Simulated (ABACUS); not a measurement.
## ZrO₂: 7 runs along one coordinate

System: ZrO₂ (Fm-3m, 3 atoms in the cell).
Method: Kohn-Sham DFT of a periodic cell, PBE, PseudoDojo NC SR 0.4.1 PBE standard, no spin polarisation (ABACUS 3.10.1).

The 7 runs differ only in the geometry, by an even scaling of the cell at fixed fractional positions. The structure derives from a Materials Project entry.

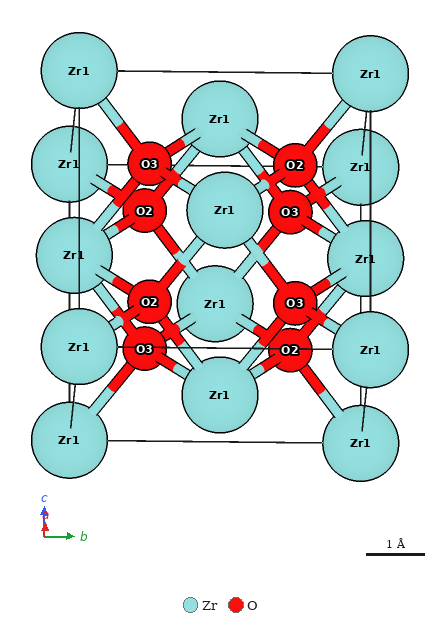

Figure 1. The structure of run 4 (ball-and-stick view of the cell 4 times as large as that of the calculation, set on its symmetry axes, seen at an oblique angle; atoms are numbered from 1 in the order of the input).

### Input file of run 4
```
INPUT_PARAMETERS
suffix              ZrO2
calculation         scf
basis_type          lcao
pseudo_dir          ./
orbital_dir         ./
symmetry            1
dft_functional      pbe
ecutwfc             100
pseudo_rcut         10
nspin               1
nbands              16
ks_solver           genelpa
smearing_method     fd
smearing_sigma      0.00367493
scf_thr             1e-07
scf_nmax            100
mixing_type         broyden
mixing_beta         0.7
cal_force           1
cal_stress          1
out_mul             1
```

### File STRU of run 4
```
ATOMIC_SPECIES
Zr 91.2240 Zr.upf
O 15.9990 O.upf

NUMERICAL_ORBITAL
Zr_confined-atom_8au_3s2p2d1f.orb
O_confined-atom_6au_2s2p1d.orb

LATTICE_CONSTANT
1.8897261246

LATTICE_VECTORS
0.0000000000 2.5450727058 2.5450727058
2.5450727058 0.0000000000 2.5450727058
2.5450727058 2.5450727058 0.0000000000

ATOMIC_POSITIONS
Direct

Zr
0.0
1
0.0000000000 0.0000000000 0.0000000000 1 1 1

O
0.0
2
0.7500000000 0.7500000000 0.7500000000 1 1 1
0.2500000000 0.2500000000 0.2500000000 1 1 1
```

### File KPT of run 4
```
K_POINTS
0
Gamma
9 9 9 0 0 0
```

Command:
```bash
OMP_NUM_THREADS=1 mpirun -np 4 abacus > log
```

Run 5 differs from it as follows:
```diff
-0.0000000000 2.5450727058 2.5450727058
-2.5450727058 0.0000000000 2.5450727058
-2.5450727058 2.5450727058 0.0000000000
+0.0000000000 2.5619279831 2.5619279831
+2.5619279831 0.0000000000 2.5619279831
+2.5619279831 2.5619279831 0.0000000000
```

### Results, with one run withheld

| run | volume per atom (Å³) | free energy per atom, from the lowest run given (meV) | pressure (GPa) | gap on the mesh (eV) |
| --- | --- | --- | --- | --- |
| 1 | 10.331 | 51.18 | 21.71 | 3.54 |
| 2 | 10.551 | 25.92 | 15.21 | 3.48 |
| 3 | 10.770 | 9.14 | 9.35 | 3.42 |
| 4 | 10.990 | 0.00 | 4.06 | 3.36 |
| 5 | 11.210 | ? | ? | ? |
| 6 | 11.430 | 1.74 | −5.01 | 3.25 |
| 7 | 11.650 | 11.30 | −8.89 | 3.19 |

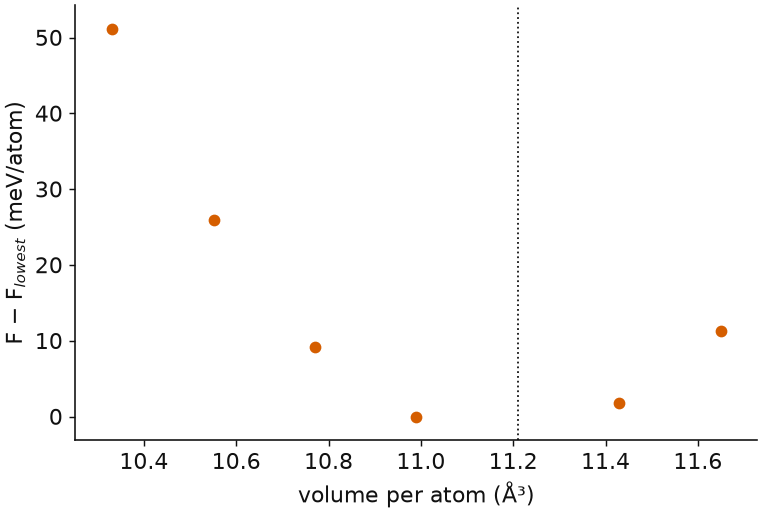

Figure 2. Free energy per atom of the runs given; the dotted line marks run 5.

What should run 5 give?

A cubic polynomial in V^(−2/3) (the Birch–Murnaghan form), fitted to the 6 runs given, misses them by at most 0.03 meV per atom. With x = V^(−2/3) − 0.20295 Å⁻², it reads F = 1.537 + 2665.1 x + 4.6108e+05 x² + 3.1439e+05 x³ (meV per atom). At run 5 it gives −2.25 meV per atom, and the run itself gives −2.23. The slope of the fit gives a pressure −dF/dV of −0.70 GPa there, and the run prints −0.71 GPa. The fit has its minimum at 11.176 Å³ per atom, where V d²F/dV² gives 234 GPa: the bulk modulus at this level, since symmetry fixes the shape and the positions. The gap on the mesh goes, without turning, from 3.54 eV in run 1 to 3.19 eV in run 7; run 5 has 3.30 eV. These are gaps of this functional on this mesh, which can miss the band edges; they aren't the measured gap.

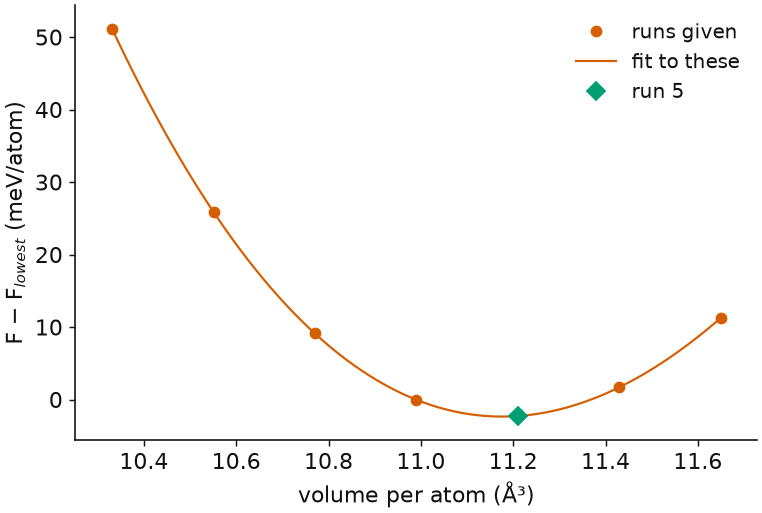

Figure 3. The fit and the withheld run.

### Some lines of the output (run 5)
```
[...]
 E_Fermi        1.0564302626         14.3734711104
 E_Fermi        1.0336224828         14.0631553468
 E_Fermi        1.0070309673         13.7013592183
 E_Fermi        1.0147354510         13.8061840955
 E_Fermi        1.0190217489         13.8645021704
 E_Fermi        1.0194721870         13.8706306951
 E_Fermi        1.0195553633         13.8717623670
 E_Fermi        1.0195509492         13.8717023106
 E_KS(sigma->0) -167.7937438325      -2282.9510048743
 E_Fermi        1.0195503096         13.8716936082
 final etot is -2282.9510049 eV
 EFERMI = 13.871693608 eV
 TOTAL-PRESSURE: -7.069673 KBAR
 !FINAL_ETOT_IS -2282.9510048743436528 eV
```

Notes: Points of doubt noted for this run: home made orbitals.

Wall times with 3 atoms in the input: PBE equation of state (6 runs), 6.9 to 10 s each; PBE single point, 7.6 s. They ran on 4 MPI ranks of AMD EPYC 9B14 (Zen 4). This isn't a like-for-like benchmark. The hosts were shared, so the times are rough.
